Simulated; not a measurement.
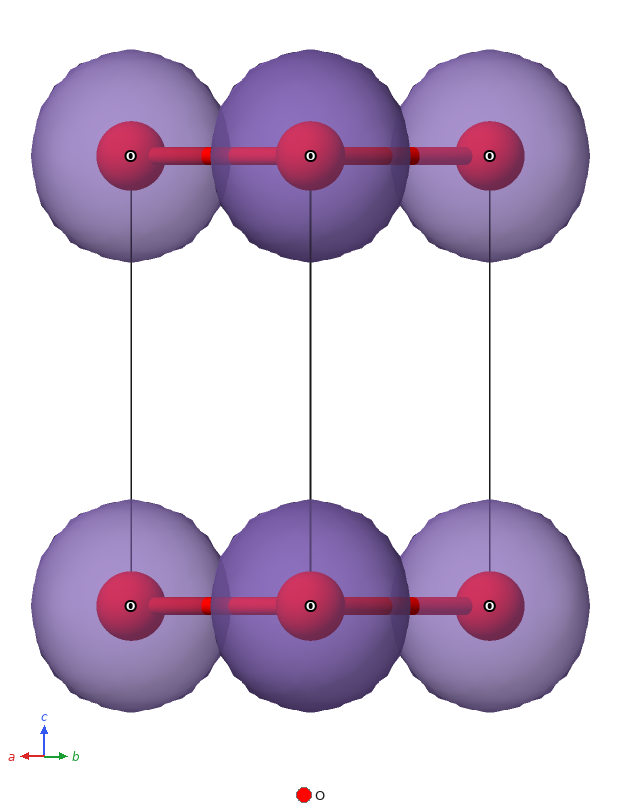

The picture shows: O. Isosurface of the valence charge density (pseudo) at 1 e/Å³ (purple), seen along [110]. Sticks mark near contacts.

Space group P4/mmm; a cell that goes back to a database of computed crystals (as listed there, or changed since), not necessarily the ambient phase.

All numbers below come from DFT r2SCAN, scalar-relativistic, plane waves, PAW.

Core electrons are frozen (PAW), and the valence fields are smoothed inside the atomic spheres.

```
O
1.0
     1.77182    0.00000    0.00000
     0.00000    1.77182    0.00000
     0.00000    0.00000    3.14438
O
1
Direct
  0.00000 0.00000 0.00000
```

> How is the density connected at this value?

At this value the density breaks into separate islands; it holds about 70 % of the electrons treated as valence. It bridges none of the near contacts. It is pinched off along the shortest O–O (1.77 Å) contacts. On the grid the lowest density along these lines, outside the cores, is 0.79 e/Å³ (O–O, 1.77 Å).

Cost: the r2SCAN single point behind this took 5.1 s of wall time on one thread of Arm Neoverse V1, with a peak memory of 0.3 GiB. Launch command: `dft run input.yaml --threads 1 --pin off --max-ram 2560MiB --backend cpu --events-out ev --progress --plain --runs-dir out`. The host was shared with other jobs. The program was a development build.
